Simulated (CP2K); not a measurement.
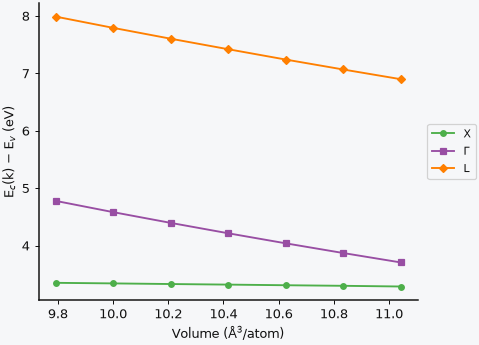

Lowest conduction level at each named k point, counted from the valence-band top at Γ.

System: zincblende AlN, space group F-43m, 2 atoms in the primitive cell. The cell is scaled uniformly. Level of theory: PBE, POTENTIAL_UZH Al GTH-PBE-q3, N GTH-PBE-q5; TZVP-MOLOPT-PBE-GTH basis, no spin polarisation, no spin-orbit coupling, 10×10×10 k mesh, Fermi-Dirac smearing of 0.05 eV; code CP2K 2026.2.

### How does each level move from 9.79 Å³/atom to 11.04 Å³/atom?

X falls by 0.06 eV, Γ falls by 1.07 eV and L falls by 1.09 eV.

### Which of these conduction levels is lowest, and does that change?

The lowest is the one at X, over the whole range, so among these points the gap stays indirect.

### What are the deformation potentials dE/d ln V?

Straight lines against ln V have slopes of −0.5 eV at X, −8.9 eV at Γ and −9.1 eV at L.

The values:
```csv
volume,X (eV),Γ (eV),L (eV)
9.79 Å³/atom,3.35,4.78,7.99
10.00 Å³/atom,3.34,4.58,7.79
10.21 Å³/atom,3.33,4.40,7.60
10.42 Å³/atom,3.32,4.21,7.42
10.63 Å³/atom,3.31,4.04,7.24
10.83 Å³/atom,3.30,3.87,7.07
11.04 Å³/atom,3.29,3.71,6.90
```

The basis of atomic orbitals isn't converged, which shifts gaps and empty levels. LDA, GGA and most meta-GGA functionals understate gaps. The usual form of AlN is wurtzite.

Wall time of the runs with 2 atoms in the input: PBE band structure, 48 s on one thread of Arm Neoverse V2; PBE single point (6 runs), 44 to 56 s each on one thread of Intel Xeon Platinum 8488C (Sapphire Rapids). Launch command of the longest: `OMP_NUM_THREADS=1 cp2k.psmp -i aln_eos.inp -o aln_eos.out`. Each time covers all that its run computed. The hosts were shared with other jobs, which can slow a run.
